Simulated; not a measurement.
AlGaAs₂ (interface cell)

```yaml
crystal:
  lattice:
    - [3.96219, 0.00000, 0.00000]
    - [0.00000, 3.96219, 0.00000]
    - [0.00000, 0.00000, 17.70986]
  atoms:
    - { symbol: As, position: [0.00000, 0.50000, 0.04874] }
    - { symbol: Ga, position: [0.50000, 0.50000, 0.13383] }
    - { symbol: As, position: [0.50000, 0.00000, 0.21632] }
    - { symbol: Ga, position: [0.00000, 0.00000, 0.29402] }
    - { symbol: As, position: [0.00000, 0.50000, 0.37637] }
    - { symbol: Ga, position: [0.50000, 0.50000, 0.45232] }
    - { symbol: As, position: [0.50000, 0.50000, 0.58329] }
    - { symbol: Al, position: [0.50000, 0.00000, 0.65922] }
    - { symbol: As, position: [0.00000, 0.00000, 0.74041] }
    - { symbol: Al, position: [0.00000, 0.50000, 0.82092] }
    - { symbol: As, position: [0.50000, 0.50000, 0.90077] }
    - { symbol: Al, position: [0.50000, 0.00000, 0.98951] }
```

Level of theory: DFT LDA, scalar-relativistic, plane waves, PAW.

Core electrons are frozen (PAW), and the valence fields are smoothed inside the atomic spheres.

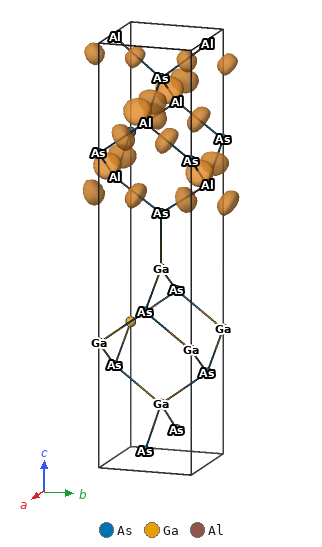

Figure 1. Isosurface of the electron localisation function at 0.8 (orange), seen slightly off an axis. Only the valence region is drawn (cores and ρ < 0.01 e/Å³ removed). Sticks mark near contacts.

> Identify the bonds, lone pairs and shells in this picture.

The surface consists of ten regions between bonded Al–As atoms, counted in one cell of 12 atoms. Any copies at cell faces, edges or corners count once. Profiles from the grid: Ga–As (2.32 Å): the ELF is about 0.70 at the midpoint. Al–As (2.39 Å): the ELF peaks at about 0.90 between the atoms.

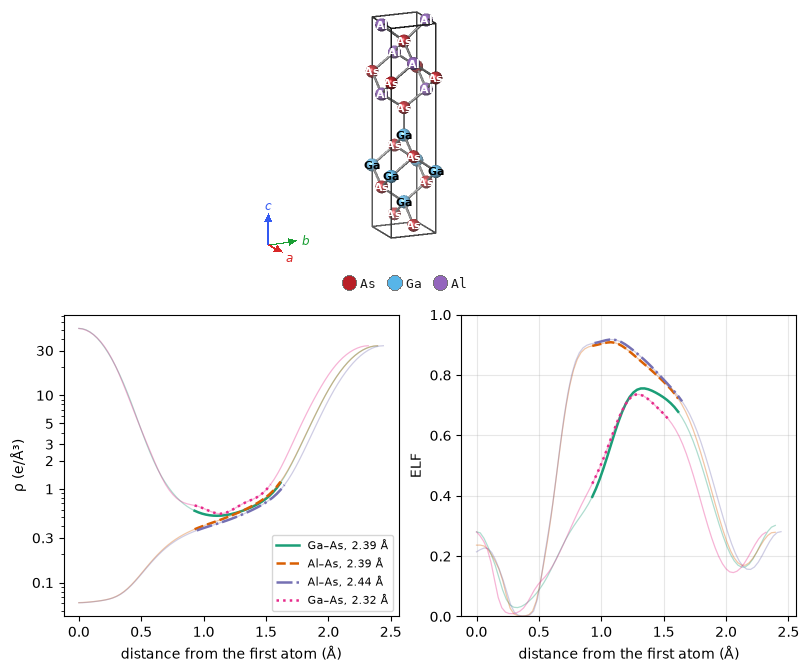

Figure 2. Valence pseudo-density and ELF along straight lines between neighbouring atoms. Thin, pale parts lie inside the atomic spheres. The structure is drawn too.

> Compare the contacts.

Ga–As (2.39 Å): ρ at the midpoint is about 0.53 e/Å³; the ELF peaks at about 0.75 between the atoms.
Al–As (2.39 Å): ρ at the midpoint is about 0.5 e/Å³; the ELF peaks at about 0.90 between the atoms.
Al–As (2.44 Å): ρ is about 0.48 e/Å³ halfway; the ELF peaks at about 0.90 between the atoms.
Ga–As (2.32 Å): the density is about 0.55 e/Å³ at the midpoint; the ELF is about 0.70 at the midpoint.

> Does the calculation give a band gap?

It has no gap at the Fermi level in this calculation.

The LDA cell relaxation behind this (12 atoms in its input) took 5 min on 4 threads of Arm Neoverse V1, with a peak memory of 1.2 GiB. Launch command: `dft run input.yaml --threads 4 --pin off --max-ram 8192MiB --backend cpu --events-out ev --progress --plain --runs-dir out`. The host was shared with other jobs. The program was a development build.
